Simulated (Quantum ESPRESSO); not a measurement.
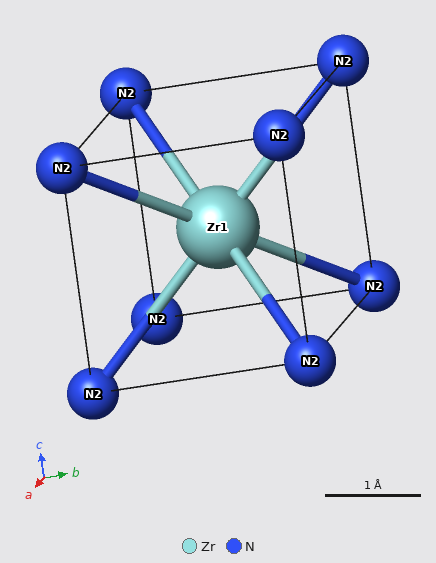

*The structure (ball-and-stick view of the reduced cell, seen slightly off an axis; atoms are numbered from 1 in the order of the input).*

Near neighbours in the crystal (not all of them lie inside the picture): Zr has 6 N at 2.29 to 2.30 Å and 12 Zr at 3.19 to 3.31 Å; N has 6 Zr at 2.29 to 2.30 Å.

# Run report: ZrN, projected density-of-states run (part 1 of 2)

- system: ZrN (P-1, 2 atoms in the cell)
- method: Kohn-Sham DFT of a periodic cell, WC with D2, spin-orbit coupling, PseudoDojo 0.4 FR PBE stringent, no spin polarisation (Quantum ESPRESSO 7.5)

The structure derives from an entry of the Crystallography Open Database.

Output:
```
This program is part of the open-source Quantum ESPRESSO suite
     for quantum simulation of materials; please cite
         "P. Giannozzi et al., J. Phys.:Condens. Matter 21 395502 (2009);
         "P. Giannozzi et al., J. Phys.:Condens. Matter 29 465901 (2017);
         "P. Giannozzi et al., J. Chem. Phys. 152 154105 (2020);
          URL
     in publications or presentations arising from this work. More details at

     IMPORTANT: XC functional enforced from input :
     Exchange-correlation= WC
                           (   1   4  11   4   0   0   0)
     Any further DFT definition will be discarded
     Please, verify this is what you really want

     Message from routine setup:
     using ibrav=0 with symmetry is DISCOURAGED, use correct ibrav instead

     G-vector sticks info
     --------------------
     sticks:   dense  smooth     PW     G-vecs:    dense   smooth      PW
     Sum         893     893    267                17085    17085    2841

     Using Slab Decomposition

     bravais-lattice index     =            0
     lattice parameter (alat)  =       6.1608  a.u.
     unit-cell volume          =     164.2140 (a.u.)^3
     number of atoms/cell      =            2
     number of atomic types    =            2
     number of electrons       =        17.00
     number of Kohn-Sham states=           30
     kinetic-energy cutoff     =      84.0000  Ry
     charge density cutoff     =     336.0000  Ry
     scf convergence threshold =      4.0E-10
     mixing beta               =       0.5000
     number of iterations used =            8  plain     mixing
     Exchange-correlation= WC
                           (   1   4  11   4   0   0   0)
     Non magnetic calculation with spin-orbit

     celldm(1)=   6.160843  celldm(2)=   0.000000  celldm(3)=   0.000000
     celldm(4)=   0.000000  celldm(5)=   0.000000  celldm(6)=   0.000000

     crystal axes: (cart. coord. in units of alat)
               a(1) = (   0.006317   0.708474   0.705709 )
               a(2) = (   0.718888  -0.004387   0.716414 )
               a(3) = (   0.700044   0.700334   0.014457 )

     reciprocal axes: (cart. coord. in units 2 pi/alat)
               b(1) = ( -0.714554  0.699368  0.721304 )
               b(2) = (  0.689203 -0.703365  0.699951 )
               b(3) = (  0.727176  0.715987 -0.725302 )

     PseudoPot. # 1 for Zr read from file:
     Zr.upf
     Pseudo is Norm-conserving + core correction, Zval = 12.0
     Generated using ONCVPSP code by D. R. Hamann
     Using radial grid of 1622 points, 10 beta functions with:
                l(1) =   0
                l(2) =   0
                l(3) =   1
                l(4) =   1
                l(5) =   1
                l(6) =   1
                l(7) =   2
                l(8) =   2
                l(9) =   2
               l(10) =   2

     PseudoPot. # 2 for N  read from file:
     N.upf
     Pseudo is Norm-conserving + core correction, Zval =  5.0
     Generated using ONCVPSP code by D. R. Hamann
     Using radial grid of 1058 points,  6 beta functions with:
                l(1) =   0
                l(2) =   0
                l(3) =   1
                l(4) =   1
                l(5) =   1
                l(6) =   1

     atomic species   valence    mass     pseudopotential
     Zr               12.00    91.22400     Zr( 1.00)
     N                 5.00    14.00700     N ( 1.00)

      2 Sym. Ops., with inversion, found

   Cartesian axes

     site n.     atom                  positions (alat units)
         1        Zr     tau(   1) = (   0.7126245   0.7022103   0.7182899  )
         2        N      tau(   2) = (   0.0000000   0.0000000   0.0000000  )

     -------------------------------------------------
     Parameters for Dispersion (Grimme-D2) Correction:
     -------------------------------------------------
       atom      VdW radius       C_6

        Zr         3.097        855.833
        N          2.640         42.670

     number of k points=    36  Methfessel-Paxton smearing, width (Ry)=  0.0073
                       cart. coord. in units 2pi/alat
        k(    1) = (   0.0000000   0.0000000   0.0000000), wk =   0.0156250
        k(    2) = (   0.1817940   0.1789968  -0.1813254), wk =   0.0312500
        k(    3) = (  -0.3635879  -0.3579936   0.3626508), wk =   0.0156250
        k(    4) = (   0.1723006  -0.1758413   0.1749877), wk =   0.0312500
        k(    5) = (   0.3540946   0.0031555  -0.0063377), wk =   0.0312500
        k(    6) = (  -0.1912873  -0.5338348   0.5376385), wk =   0.0312500
        k(    7) = (  -0.0094933  -0.3548381   0.3563131), wk =   0.0312500
        k(    8) = (  -0.3446013   0.3516825  -0.3499754), wk =   0.0156250
        k(    9) = (  -0.1628073   0.5306793  -0.5313008), wk =   0.0312500
        k(   10) = (  -0.7081892  -0.0063111   0.0126754), wk =   0.0156250
        k(   11) = (  -0.1786384   0.1748419   0.1803260), wk =   0.0312500
        k(   12) = (   0.0031555   0.3538387  -0.0009994), wk =   0.0312500
        k(   13) = (  -0.5422264  -0.1831517   0.5429768), wk =   0.0312500
        k(   14) = (  -0.3604324  -0.0041549   0.3616514), wk =   0.0312500
        k(   15) = (  -0.0063378  -0.0009994   0.3553137), wk =   0.0312500
        k(   16) = (   0.1754562   0.1779974   0.1739883), wk =   0.0312500
        k(   17) = (  -0.3699257  -0.3589929   0.7179645), wk =   0.0312500
        k(   18) = (  -0.1881318  -0.1799962   0.5366391), wk =   0.0312500
        k(   19) = (  -0.5232397   0.5265244  -0.1696494), wk =   0.0312500
        k(   20) = (  -0.3414457   0.7055212  -0.3509748), wk =   0.0312500
        k(   21) = (  -0.8868276   0.1685308   0.1930014), wk =   0.0312500
        k(   22) = (  -0.7050337   0.3475276   0.0116760), wk =   0.0312500
        k(   23) = (  -0.3509391   0.3506832   0.0053383), wk =   0.0312500
        k(   24) = (  -0.1691451   0.5296800  -0.1759871), wk =   0.0312500
        k(   25) = (  -0.7145270  -0.0073104   0.3679891), wk =   0.0312500
        k(   26) = (  -0.5327330   0.1716864   0.1866637), wk =   0.0312500
        k(   27) = (   0.3572769  -0.3496838  -0.3606519), wk =   0.0156250
        k(   28) = (   0.5390708  -0.1706870  -0.5419773), wk =   0.0312500
        k(   29) = (  -0.0063111  -0.7076774   0.0019989), wk =   0.0156250
        k(   30) = (   0.5295775  -0.5255251  -0.1856643), wk =   0.0312500
        k(   31) = (   0.7113715  -0.3465283  -0.3669897), wk =   0.0312500
        k(   32) = (   0.1659896  -0.8835186   0.1769866), wk =   0.0312500
        k(   33) = (   0.3477835  -0.7045219  -0.0043388), wk =   0.0312500
        k(   34) = (   0.0126756   0.0019987  -0.7106273), wk =   0.0156250
        k(   35) = (   0.1944696   0.1809955  -0.8919527), wk =   0.0312500
        k(   36) = (  -0.3509123  -0.3559949  -0.3479765), wk =   0.0156250

     Dense  grid:    17085 G-vectors     FFT dimensions: (  36,  40,  36)

     Initial potential from superposition of free atoms

     starting charge      16.9976, renormalised to      17.0000
     Starting wfcs are   28 randomized atomic wfcs +    2 random wfcs

     Self-consistent Calculation

     iteration #  1     ecut=    84.00 Ry     beta= 0.50
     Davidson diagonalization with overlap
     ethr =  1.00E-02,  avg # of iterations =  3.9

     total energy              =    -121.99448081 Ry
     estimated scf accuracy    <       0.54849188 Ry

     iteration #  2     ecut=    84.00 Ry     beta= 0.50
     Davidson diagonalization with overlap
     ethr =  3.23E-03,  avg # of iterations =  2.1

     total energy              =    -122.14540458 Ry
     estimated scf accuracy    <       0.37680375 Ry

     iteration #  3     ecut=    84.00 Ry     beta= 0.50
     Davidson diagonalization with overlap
     ethr =  2.22E-03,  avg # of iterations =  1.4

     total energy              =    -122.21195051 Ry
     estimated scf accuracy    <       0.00377679 Ry

     iteration #  4     ecut=    84.00 Ry     beta= 0.50
     Davidson diagonalization with overlap
     ethr =  2.22E-05,  avg # of iterations =  3.1

     total energy              =    -122.21226273 Ry
     estimated scf accuracy    <       0.00428290 Ry

     iteration #  5     ecut=    84.00 Ry     beta= 0.50
     Davidson diagonalization with overlap
     ethr =  2.22E-05,  avg # of iterations =  1.4

     total energy              =    -122.21243609 Ry
     estimated scf accuracy    <       0.00022198 Ry

     iteration #  6     ecut=    84.00 Ry     beta= 0.50
     Davidson diagonalization with overlap
     ethr =  1.31E-06,  avg # of iterations =  3.2

     total energy              =    -122.21245550 Ry
     estimated scf accuracy    <       0.00001164 Ry

     iteration #  7     ecut=    84.00 Ry     beta= 0.50
     Davidson diagonalization with overlap
     ethr =  6.85E-08,  avg # of iterations =  1.5

     total energy              =    -122.21245495 Ry
     estimated scf accuracy    <       0.00000346 Ry

     iteration #  8     ecut=    84.00 Ry     beta= 0.50
     Davidson diagonalization with overlap
     ethr =  2.03E-08,  avg # of iterations =  2.0

     total energy              =    -122.21245527 Ry
     estimated scf accuracy    <       0.00000001 Ry

     iteration #  9     ecut=    84.00 Ry     beta= 0.50
     Davidson diagonalization with overlap
     ethr =  8.56E-11,  avg # of iterations =  3.2

     total energy              =    -122.21245528 Ry
     estimated scf accuracy    <          2.2E-09 Ry

     iteration # 10     ecut=    84.00 Ry     beta= 0.50
     Davidson diagonalization with overlap
     ethr =  1.32E-11,  avg # of iterations =  1.7

     total energy              =    -122.21245528 Ry
     estimated scf accuracy    <          7.3E-10 Ry

     iteration # 11     ecut=    84.00 Ry     beta= 0.50
     Davidson diagonalization with overlap
     ethr =  4.29E-12,  avg # of iterations =  2.0

     End of self-consistent calculation

          k = 0.0000 0.0000 0.0000 (  2117 PWs)   bands (ev):

   -31.9877 -31.9877 -10.8783 -10.8783  -9.1008  -9.1008  -9.0739  -9.0739
     1.2760   1.2760  14.7664  14.7664  14.8602  14.8602  14.9793  14.9793
    16.8043  16.8043  16.9871  16.9871  17.3478  17.3478  19.0308  19.0308
    19.0729  19.0729  20.2719  20.2719  26.7096  26.7096

          k = 0.1818 0.1790-0.1813 (  2125 PWs)   bands (ev):

   -31.9115 -31.9115 -11.1298 -11.1298  -9.5100  -9.5100  -9.1548  -9.1548
     2.3433   2.3433  11.9615  11.9615  12.7386  12.7386  12.8852  12.8852
    18.0694  18.0694  18.3746  18.3746  18.5770  18.5770  22.2059  22.2059
    22.2727  22.2727  22.7654  22.7654  29.8456  29.8456

          k =-0.3636-0.3580 0.3627 (  2116 PWs)   bands (ev):

   -31.8339 -31.8339 -11.4408 -11.4408  -9.8124  -9.8124  -9.2116  -9.2116
     3.5006   3.5006   9.8462   9.8462  11.5886  11.5886  11.7639  11.7639
    20.3847  20.3847  20.6056  20.6056  20.9183  20.9183  22.1393  22.1393
    25.1899  25.1899  25.2872  25.2872  30.5367  30.5370

          k = 0.1723-0.1758 0.1750 (  2133 PWs)   bands (ev):

   -31.9249 -31.9249 -11.1095 -11.1095  -9.4895  -9.4895  -9.1183  -9.1183
     2.3134   2.3134  11.8245  11.8245  12.9197  12.9197  13.1263  13.1263
    18.0906  18.0906  18.4139  18.4139  18.7325  18.7325  22.0373  22.0373
    22.1113  22.1113  22.5715  22.5715  29.2984  29.2984

          k = 0.3541 0.0032-0.0063 (  2117 PWs)   bands (ev):

   -31.8963 -31.8963 -11.1506 -11.1506  -9.5161  -9.5161  -9.2730  -9.2730
     2.1589   2.1589  11.5435  11.5435  14.0835  14.0835  14.1718  14.1718
    15.2435  15.2435  19.8063  19.8063  20.1339  20.1339  20.2093  20.2093
    20.9944  20.9944  25.2914  25.2914  31.0884  31.0884

          k =-0.1913-0.5338 0.5376 (  2131 PWs)   bands (ev):

   -31.8191 -31.8191 -11.3828 -11.3828  -9.8108  -9.8108  -9.3971  -9.3971
     2.6130   2.6130  11.3726  11.3726  12.4339  12.4339  12.8457  12.8457
    16.8713  16.8713  21.0654  21.0654  21.3652  21.3652  22.9732  22.9732
    23.0905  23.0905  26.2196  26.2196  28.7544  28.7544

          k =-0.0095-0.3548 0.3563 (  2132 PWs)   bands (ev):

   -31.8483 -31.8483 -11.3143 -11.3143  -9.7594  -9.7594  -9.3149  -9.3149
     2.8888   2.8888  10.8101  10.8101  12.0940  12.0940  12.8152  12.8152
    19.0756  19.0756  19.2315  19.2315  20.2892  20.2892  21.5010  21.5010
    25.1148  25.1148  25.3628  25.3628  29.6107  29.6107

          k =-0.3446 0.3517-0.3500 (  2132 PWs)   bands (ev):

   -31.8612 -31.8612 -11.3947 -11.3947  -9.7645  -9.7645  -9.1592  -9.1592
     3.4468   3.4468   9.8522   9.8522  11.8411  11.8411  12.0852  12.0852
    20.0613  20.0613  20.3459  20.3459  20.7455  20.7455  22.2571  22.2571
    24.9369  24.9369  25.0632  25.0632  29.8349  29.8349

          k =-0.1628 0.5307-0.5313 (  2130 PWs)   bands (ev):

   -31.8328 -31.8328 -11.3452 -11.3452  -9.7784  -9.7784  -9.4004  -9.4004
     2.6001   2.6001  11.4997  11.4997  12.5198  12.5198  12.9330  12.9330
    17.0463  17.0463  20.7038  20.7038  20.9749  20.9749  22.9049  22.9049
    23.0757  23.0757  26.2371  26.2371  28.6548  28.6548

          k =-0.7082-0.0063 0.0127 (  2140 PWs)   bands (ev):

   -31.8042 -31.8042 -11.3983 -11.3983  -9.8187  -9.8187  -9.4538  -9.4538
     1.8282   1.8282  12.9040  12.9040  14.0122  14.0122  14.3000  14.3000
    14.4166  14.4166  20.7773  20.7773  21.8727  21.8727  22.0120  22.0120
    22.3352  22.3352  26.4544  26.4544  27.1698  27.1698

          k =-0.1786 0.1748 0.1803 (  2121 PWs)   bands (ev):

   -31.9172 -31.9172 -11.1201 -11.1201  -9.5001  -9.5001  -9.1419  -9.1419
     2.3304   2.3304  11.9013  11.9013  12.7693  12.7693  13.0370  13.0370
    18.0879  18.0879  18.3241  18.3241  18.7017  18.7017  22.1149  22.1149
    22.2093  22.2093  22.7041  22.7041  29.6028  29.6028

          k = 0.0032 0.3538-0.0010 (  2134 PWs)   bands (ev):

   -31.8974 -31.8974 -11.1479 -11.1479  -9.5127  -9.5127  -9.2739  -9.2739
     2.1542   2.1542  11.5461  11.5461  14.0103  14.0103  14.2587  14.2587
    15.2174  15.2174  19.8311  19.8311  20.0534  20.0534  20.3218  20.3218
    21.0015  21.0015  25.2732  25.2732  31.0517  31.0517

          k =-0.5422-0.1832 0.5430 (  2135 PWs)   bands (ev):

   -31.8203 -31.8203 -11.3725 -11.3725  -9.8003  -9.8003  -9.4166  -9.4166
     2.6125   2.6125  11.4318  11.4318  12.4737  12.4737  12.7270  12.7270
    17.0254  17.0254  20.9161  20.9161  21.1900  21.1900  23.0232  23.0232
    23.1814  23.1814  26.2921  26.2921  28.8042  28.8042

          k =-0.3604-0.0042 0.3617 (  2134 PWs)   bands (ev):

   -31.8404 -31.8404 -11.3325 -11.3325  -9.7728  -9.7728  -9.3240  -9.3240
     2.9074   2.9074  10.7903  10.7903  11.9117  11.9117  12.8405  12.8405
    18.9652  18.9652  19.1492  19.1492  20.5674  20.5674  21.6526  21.6526
    25.2026  25.2026  25.3399  25.3399  29.8578  29.8578

          k =-0.0063-0.0010 0.3553 (  2129 PWs)   bands (ev):

   -31.8955 -31.8955 -11.1525 -11.1525  -9.5184  -9.5184  -9.2767  -9.2767
     2.1772   2.1772  11.5353  11.5353  14.0335  14.0335  14.1736  14.1736
    15.2449  15.2449  19.7950  19.7950  20.1325  20.1325  20.2650  20.2650
    20.9444  20.9444  25.3923  25.3923  31.1051  31.1051

          k = 0.1755 0.1780 0.1740 (  2130 PWs)   bands (ev):

   -31.9219 -31.9219 -11.1129 -11.1129  -9.4929  -9.4929  -9.1295  -9.1295
     2.3204   2.3204  11.8549  11.8549  12.8381  12.8381  13.1103  13.1103
    18.0908  18.0908  18.3433  18.3433  18.7546  18.7546  22.0968  22.0968
    22.1379  22.1379  22.6145  22.6145  29.4207  29.4207

          k =-0.3699-0.3590 0.7180 (  2135 PWs)   bands (ev):

   -31.8453 -31.8453 -11.3184 -11.3184  -9.7607  -9.7607  -9.3245  -9.3245
     2.8769   2.8769  10.8131  10.8131  12.0299  12.0299  12.8613  12.8613
    19.0089  19.0089  19.1696  19.1696  20.4110  20.4110  21.6019  21.6019
    25.1024  25.1024  25.3191  25.3191  29.6996  29.6996

          k =-0.1881-0.1800 0.5366 (  2138 PWs)   bands (ev):

   -31.8184 -31.8184 -11.3812 -11.3812  -9.8088  -9.8088  -9.4071  -9.4071
     2.6126   2.6126  11.4004  11.4004  12.4561  12.4561  12.7963  12.7963
    16.9173  16.9173  20.9525  20.9525  21.3464  21.3464  22.9761  22.9761
    23.1330  23.1330  26.2913  26.2913  28.7957  28.7957

          k =-0.5232 0.5265-0.1696 (  2131 PWs)   bands (ev):

   -31.8321 -31.8321 -11.3518 -11.3518  -9.7849  -9.7849  -9.3900  -9.3900
     2.5968   2.5968  11.4598  11.4598  12.5005  12.5005  13.0275  13.0275
    16.8970  16.8970  20.7365  20.7365  21.1967  21.1967  22.8527  22.8527
    23.0421  23.0421  26.2455  26.2455  28.6050  28.6050

          k =-0.3414 0.7055-0.3510 (  2142 PWs)   bands (ev):

   -31.8588 -31.8588 -11.2920 -11.2920  -9.7377  -9.7377  -9.3039  -9.3039
     2.8694   2.8694  10.8212  10.8212  12.3431  12.3431  12.7749  12.7749
    19.2594  19.2594  19.3836  19.3836  19.8496  19.8496  21.3464  21.3464
    24.9783  24.9783  25.4265  25.4265  29.4527  29.4529

          k =-0.8868 0.1685 0.1930 (  2135 PWs)   bands (ev):

   -31.8297 -31.8297 -11.3554 -11.3554  -9.7874  -9.7874  -9.3957  -9.3957
     2.6030   2.6030  11.4479  11.4479  12.4822  12.4822  12.9649  12.9649
    16.9415  16.9415  20.7064  20.7064  21.2557  21.2557  22.9169  22.9169
    23.0536  23.0536  26.2296  26.2296  28.6334  28.6334

          k =-0.7050 0.3475 0.0117 (  2145 PWs)   bands (ev):

   -31.8029 -31.8029 -11.3818 -11.3818  -9.7760  -9.7760  -9.5920  -9.5920
     2.4085   2.4085  12.0970  12.0970  12.6416  12.6416  12.8853  12.8853
    18.3987  18.3987  18.5367  18.5367  21.8809  21.8809  22.0543  22.0543
    23.3877  23.3877  28.7283  28.7283  28.9576  28.9576

          k =-0.3509 0.3507 0.0053 (  2137 PWs)   bands (ev):
```

The Quantum ESPRESSO run behind this (2 atoms in its input) needed 3.1 min of wall time on one thread of Arm Neoverse V2. The host was shared with other jobs, which can slow a run.
